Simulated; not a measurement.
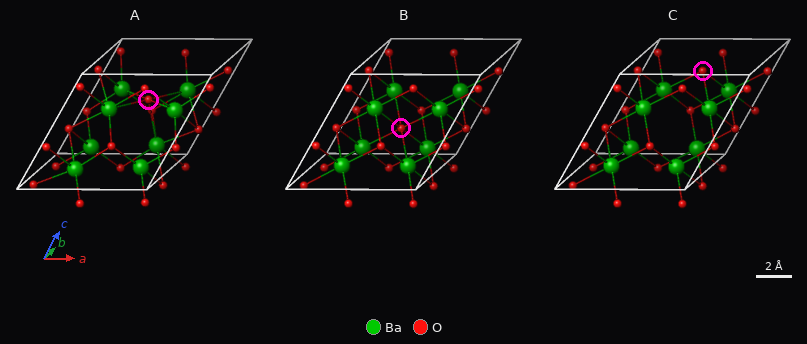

3 geometries from a converged minimum-energy path of a defect cell of composition Ba₈O₇ with an O vacancy (15 atoms in the cell), shuffled. A ball-and-stick model of the reduced simulation cell (origin moved), seen from a free direction. The moving atom is ringed, with any periodic copies. Lengths and directions refer to the drawn axes. Bonds to atoms that aren't drawn are left out.

These are results of an electronic-structure code, DFT, PAW plane waves, PBE, not measurements. Run with plane-wave cutoff 420 eV; k-point mesh 2 × 2 × 2; cold smearing 0.15 eV; 3 movable images; climbing image; force threshold 0.1 eV/Å; iteration limit 40.

### Which frame is the top of the path?

A. In order along the path, whose images run from 0 to 4: C (image 0, 0.00 eV), A (image 2, +1.81 eV), B (image 4, 0.00 eV). It is a vacancy jump: a nearby atom moves into the empty site and leaves its own site empty. An O atom travels furthest, 3.86 Å from end to end, along −c, on a straight line. At the highest image its nearest neighbour (Ba) is 2.28 Å away, against 2.73 Å at the start, and the surrounding atoms stand up to 0.32 Å off the mean of their end positions.

Limits of the set-up: the k-point mesh is coarse for a cell with partly filled bands; the periodic images lie only 7.7 Å apart, so the values are limited by the cell's size.

The run took 2.1 min on 4 threads of Arm Neoverse V2, with other jobs on the host, peak memory 1.3 GiB.
